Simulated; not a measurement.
Input

```
crystal:
  lattice:
    - [3.8455650187, 0.0, 0.0]
    - [-1.9227825093, 3.3303569981, 0.0]
    - [0.0, 0.0, 37.6786882737]
  atoms:
    - { symbol: P, position: [0.6666666667, 0.3333333333, 0.0521666667] }
    - { symbol: Ga, position: [0.3333333333, 0.6666666667, 0.0313333333] }
    - { symbol: Ga, position: [0.6666666667, 0.3333333333, 0.1146666667] }
    - { symbol: P, position: [0.0, 1.0, 0.1355] }
    - { symbol: Ga, position: [0.0, 1.0, 0.198] }
    - { symbol: P, position: [0.6666666667, 0.3333333333, 0.3021666667] }
    - { symbol: P, position: [0.3333333333, 0.6666666667, 0.2188333333] }
    - { symbol: Ga, position: [0.3333333333, 0.6666666667, 0.2813333333] }
    - { symbol: Ga, position: [0.6666666667, 0.3333333333, 0.3646666667] }
    - { symbol: P, position: [0.0, 1.0, 0.3855] }
    - { symbol: Ga, position: [0.0, 1.0, 0.448] }
    - { symbol: P, position: [0.3333333333, 0.6666666667, 0.4688333333] }
    - { symbol: Ga, position: [0.6666666667, 0.3333333333, 0.9478333333] }
    - { symbol: P, position: [0.3333333333, 0.6666666667, 0.9686666667] }
    - { symbol: P, position: [0.6666666667, 0.3333333333, 0.8853333333] }
    - { symbol: Ga, position: [0.0, 1.0, 0.8645] }
    - { symbol: P, position: [0.0, 1.0, 0.802] }
    - { symbol: Ga, position: [0.6666666667, 0.3333333333, 0.6978333333] }
    - { symbol: Ga, position: [0.3333333333, 0.6666666667, 0.7811666667] }
    - { symbol: P, position: [0.3333333333, 0.6666666667, 0.7186666667] }
    - { symbol: P, position: [0.6666666667, 0.3333333333, 0.6353333333] }
    - { symbol: Ga, position: [0.0, 1.0, 0.6145] }
    - { symbol: P, position: [0.0, 1.0, 0.552] }
    - { symbol: Ga, position: [0.3333333333, 0.6666666667, 0.5311666667] }
basis:
  ecutwfc: 420
kpoints:
  mp_grid: { grid: [12, 12, 1] }
hamiltonian:
  xc: pbesol
scf:
  occupations: { method: gaussian, width: 0.05 }
output:
  forces: true
  stress: true
  eigenvalues: true
  populations: true
  write_density: true
  write_potential: true
  elf: true
  volumetric_format: npy
relax:
  adjacent_minimum: "off"
  f_tol: 0.02
  max_steps: 60
  cell: { fix: [a, b, alpha, beta, gamma], stress_tol: 0.1 }
```

Run with:

```sh
dft run input.yaml --threads 2 --pin off --max-ram 5120MiB --backend cpu --events-out ev --progress --plain --runs-dir out
```

The fields are those of the relaxed geometry.

Method: DFT PBEsol, scalar-relativistic, plane waves, PAW.

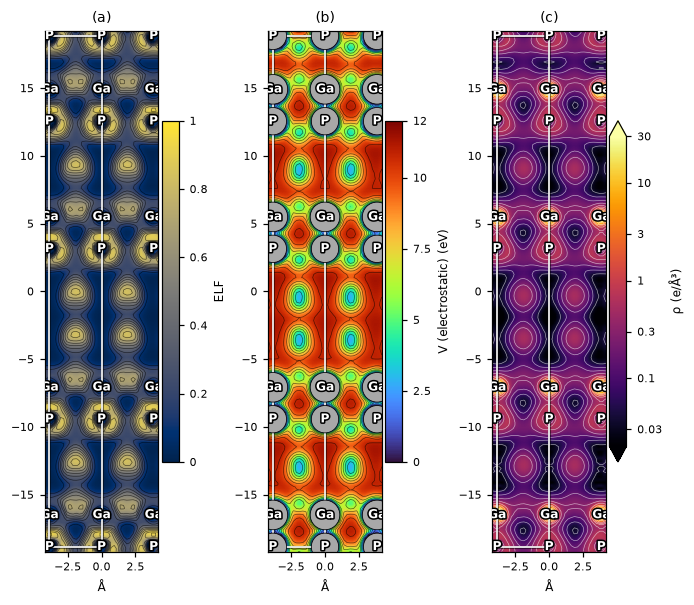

GaP (interface cell). (a) electron localisation function; (b) electrostatic potential (local pseudopotential plus Hartree) felt by an electron; (c) valence electron density on the (010) plane of the calculation cell. Grey discs cover the atomic cores in the potential map.

In a PAW calculation such maps are meaningful between the atoms, not at the nuclei.

Interpret the plot.

Answer. Atoms in the plane: P and Ga.
Ga–P (2.35 Å): ρ at the midpoint is about 0.51 e/Å³; the ELF peaks at about 0.90 in the valence shell of P, 0.7 Å from its nucleus, and is about 0.75 at the midpoint.
Between the atoms the lowest density in this plane is 0.008 e/Å³.
Outside the cores the potential energy rises away from the atoms and is highest about 2.3 Å from the nearest atoms; its zero is arbitrary.

Does the calculation make it a metal, or give it a gap?

Answer. It is gapped, with a Kohn–Sham gap of 1.5 eV on the k-point mesh, an upper bound to the gap of this method.

A run of the PBEsol cell relaxation behind this (24 atoms in its input) needed 4.9 min on 2 threads of Intel Xeon Platinum 8488C (Sapphire Rapids), with a peak memory of 1.6 GiB. The host was shared with other jobs. The program was a development build.
